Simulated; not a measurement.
```
Pb S
1.0
     5.97331    0.00000    0.00000
     0.00000    5.97331    0.00000
     0.00000    0.00000    5.97331
Pb S
4 4
Direct
  0.00000 0.00000 0.00000
  0.50000 0.50000 0.00000
  0.50000 0.00000 0.50000
  0.00000 0.50000 0.50000
  0.50000 0.00000 0.00000
  0.00000 0.50000 0.00000
  0.00000 0.00000 0.50000
  0.50000 0.50000 0.50000
```

Space group Fm-3m.

Computed with Kohn-Sham DFT of a periodic cell, HSE06, built-in PAW.

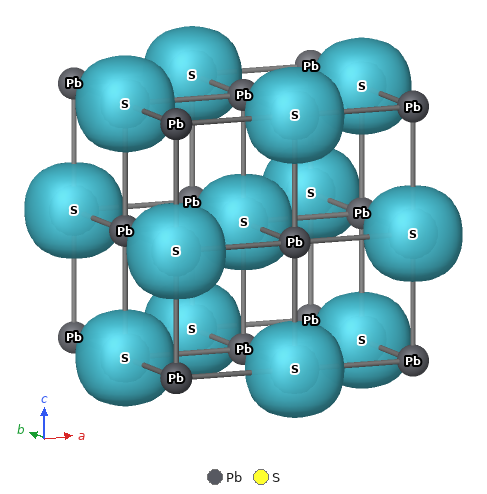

PbS. Isosurface of the electron localisation function at 0.75 (cyan), seen at an oblique angle. Only the valence region is drawn (cores and ρ < 0.01 e/Å³ removed). Sticks mark near contacts.

In a PAW calculation such maps are meaningful between the atoms, not at the nuclei.

Question: Where are the electrons localised?

Answer: The surface consists of four regions wrapped around S (the valence shell of each), counted in one cell of 8 atoms. Any copies at cell faces, edges or corners count once.

Values along some short contacts:
Pb–S (2.99 Å): the ELF peaks at about 0.85 in the valence shell of S, 0.8 Å from its nucleus, and drops to about 0.20 between the two atoms.

Question: Does the calculation make it a metal, or give it a gap?

Answer: It is gapped, with a Kohn–Sham gap of 0.88 eV on the k-point mesh, an upper bound to the gap of this method.

The HSE06 cell relaxation behind this (2 atoms in its input) took 41 s (wall time) on 2 threads of Intel Xeon Platinum 8259CL (Skylake/Cascade Lake), with a peak memory of 0.75 GiB. Launch command: `dft run input.yaml --threads 2 --pin off --max-ram 5632MiB --backend cpu --events-out ev --progress --plain --runs-dir out`. The host was shared with other jobs. The program was a development build.
